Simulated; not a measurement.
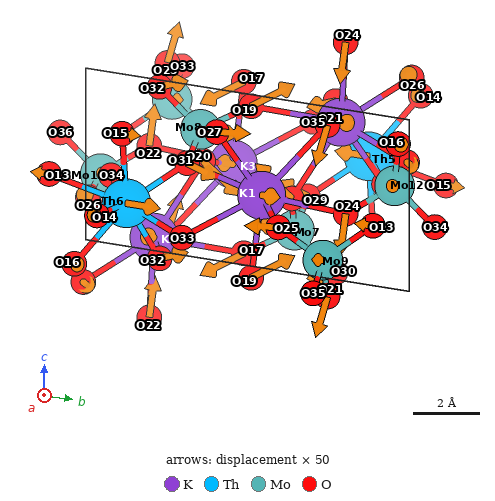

This is a relaxation of a crystal of K2ThMo3O12 (set up in C2/c). The starting structure is drawn; orange arrows show the displacements, 50 times their true length.

A ball-and-stick model of the cell of the calculation, seen along the a axis.

Method: DFT, PBE, plane-wave PAW, default files, scalar-relativistic. Settings: plane-wave cutoff 420 eV; k-point mesh 2 × 2 × 4; occupations fermi dirac; smearing width 0.02 eV; no spin polarisation; atoms relaxed in a fixed cell; force threshold 0.02 eV/Å; at most 60 steps.

What happened in the run?

The largest moves, 0.035 Å, are those of O atoms. Largest moves by element: O 0.035 Å, Mo 0.029 Å, Th 0.026 Å, K 0.018 Å. The lattice vectors keep their values. Among the contacts that change: O–Th 2.525 → 2.558 Å, K–O 2.959 → 2.927 Å, K–O 2.814 → 2.792 Å, K–O 2.782 → 2.767 Å. The space group stays C2/c (No. 15). After 4 accepted moves (5 points after the start) the energy has fallen by 61.1 meV per cell of the calculation. Largest force component: 0.37 eV/Å at the start, 0.0092 eV/Å at the end. The line search rejected the trial step at point 4 of the run, counted from 0.

Time and hardware: a run of the calculation behind this (36 atoms in its input) took 6.3 min of wall time on one thread of Arm Neoverse V2. Command: `dft run input.yaml --threads 1 --pin off --max-ram 3072MiB --backend cpu --events-out ev --progress --plain --runs-dir out`. The host was shared, so the time is rough. The program was a development build.
